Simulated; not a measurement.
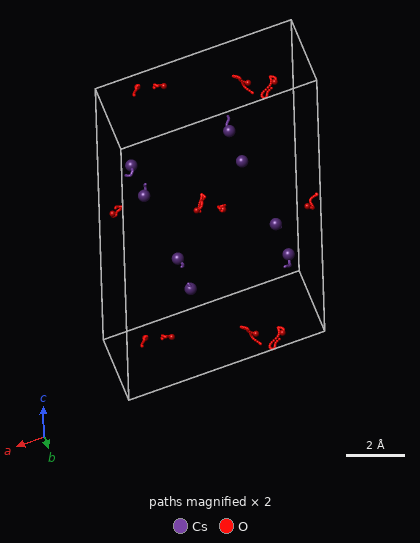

A Born-Oppenheimer molecular dynamics run of a 16-atom cell of CsO (set up in Immm), 124 fs long. Dots mark each atom's position at evenly spaced times, in the colour of its element; spheres stand at the starting positions. The excursions are magnified 2 times. Seen from a free direction in the simulation cell.

Method: DFT PBE, scalar-relativistic, plane waves, PAW. Settings: plane-wave cutoff 420 eV; k-point mesh 2 × 2 × 2; Fermi-Dirac smearing 0.0388 eV; volume 1.01 times that of the reference crystal; Langevin thermostat (NVT); set temperature 450 K; time step 4 fs; friction 0.005 per fs.

### Describe the motion.

In the second half of the run the atoms are, in the root-mean-square, this far from where they began (common drift taken out): Cs 0.25 Å, O 0.19 Å. The run lasts only 124 fs, too short to tell vibration from diffusion. Over the second half the temperature averages 370 K (spread ±44 K). The potential energy in the second half lies on average 42.2 meV per atom above the first frame. The mean pressure there is 1.6 GPa. The time step of 4 fs is long for the fastest vibrations here (lightest element oxygen).

Time and hardware: the PBE dynamics run behind this (16 atoms in its input) took 4.2 min (wall time) on 4 threads of Arm Neoverse N1, with a peak memory of 1.1 GiB. Launch command: `dft run input.yaml --threads 4 --pin off --max-ram 5120MiB --backend cpu --events-out ev --progress --plain --runs-dir out`. The host was shared with other jobs. The program was a development build.
